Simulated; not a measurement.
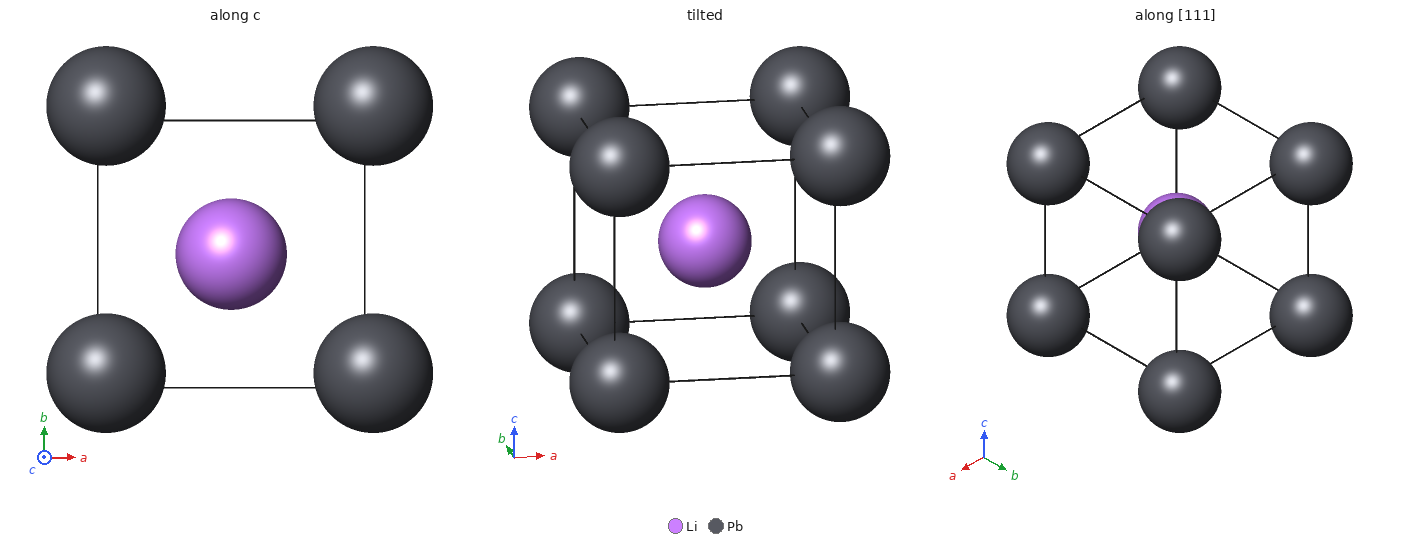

Figure: spheres-only view along the c axis, slightly off an axis and along [111]. The wireframe shows the unit cell.

Cell constants: a = 3.522 Å, b = 3.522 Å, c = 3.522 Å, α = 90.00°, β = 90.00°, γ = 90.00°.

Question: Work out the formula from the picture.

Answer: LiPb. The cell holds 1 Li, 1 Pb, counting shared atoms by their share.

Question: What is the undistorted parent?

Answer: It is a distorted form of a primitive cubic structure, space group Pm-3m (No. 221) within 0.45 Å: caesium chloride (CsCl, B2) type.

The structure comes from a structure as deposited in the Crystallography Open Database. The cell was then strained or its atoms displaced on purpose. The program was used for an electronic-structure calculation on it.

The PBEsol single point behind this (2 atoms in its input) took 21 s on one thread (processor not recorded). The program was a development build.
